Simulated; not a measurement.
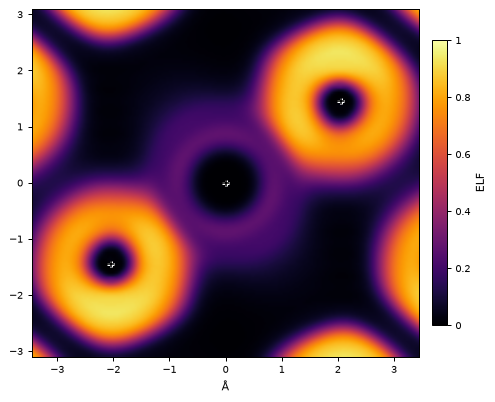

The ELF on a plane through atoms (crosses mark nuclei in the plane).

Theory: DFT, PBE, PAW with the program's default frozen-core files, scalar-relativistic.

Candidates:
A. Zr, a = 3.55 Å, b = 3.55 Å, c = 3.62 Å, α = 90.00°, β = 90.00°, γ = 90.00°. Space group I4/mmm; changed on purpose from its base cell (equal xx and yy strain of -2 %, PAW files).
B. AlNi, a = 2.87 Å, b = 2.87 Å, c = 2.87 Å, α = 90.00°, β = 90.00°, γ = 90.00°. Space group Pm-3m; computed pressure about 4 GPa in this cell; the program warned that a starting moment wasn't kept; spin-polarised, but the moments vanished.
C. SnS₂, a = 6.21 Å, b = 3.61 Å, c = 5.49 Å, α = 90.21°, β = 90.78°, γ = 90.29°. Space group P-1; changed on purpose from its base cell (equal xy, yz and zx shear strains of -1 %, PAW files); not relaxed (largest force 0.5 eV/Å); computed pressure about 9 GPa in this cell.

Q: Which system is this?

A: Candidate C: SnS₂ on the (010) plane of the standardised cell, which holds Sn and S. Sn–S (2.51 Å): the ELF peaks at about 0.85 in the valence shell of S, 0.8 Å from its nucleus, and is about 0.55 at the midpoint.

Run times: 3 timed runs behind this took 4.1 to 11 s of wall time each, on one thread of various AMD EPYC and Intel Xeon processors. Launch command of the longest: `dft run input.yaml --threads 1 --pin off --max-ram 4096MiB --backend cpu --events-out ev --progress --plain --runs-dir out`. The hosts were shared, and the program was a development build.
